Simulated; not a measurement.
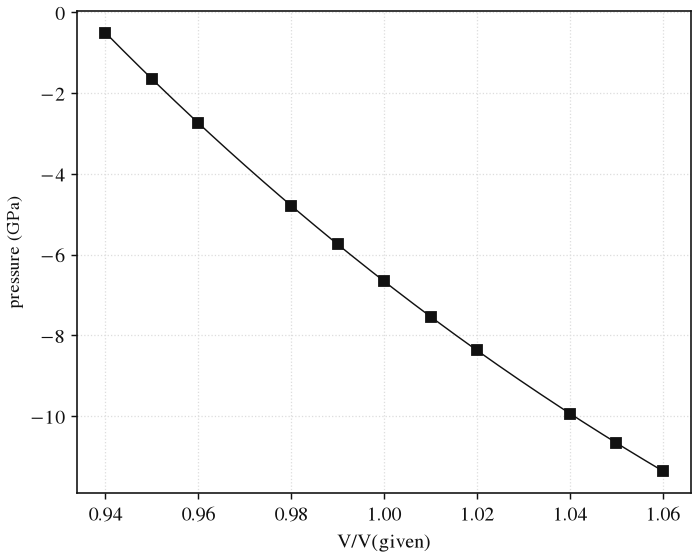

Caption: Pressure against V/V(given) for Ti, space group Im-3m (No. 229).

V(given) is 17.68 Å³/atom.

The pressure falls from −0.5 GPa at V/V(given) 0.94 to −11.4 GPa at 1.06.

Calculation: periodic Kohn-Sham DFT of a crystal at fixed atoms, scaled to the stated factor times the given cell; pressure positive in compression. Level: PBEsol.

```
       setting             value
        method  all-electron PAW
    relativity            scalar
        k mesh          14×14×14
   occupations       Fermi–Dirac
smearing width           0.05 eV
       nucleus          Gaussian
```

Cell as given: a = 2.842 Å, b = 2.842 Å, c = 2.842 Å, α = 109.47°, β = 109.47°, γ = 109.47°; 1 atom.

Caveats: the volumes run don't bracket the minimum of the energy, so any equilibrium value is extrapolated.

Timing: 11 timed runs behind this took 3.2 to 5.5 s of wall time each (median 3.6 s), on one thread of Arm Neoverse V1. The hosts were shared, so the times are rough. The program was a development build.
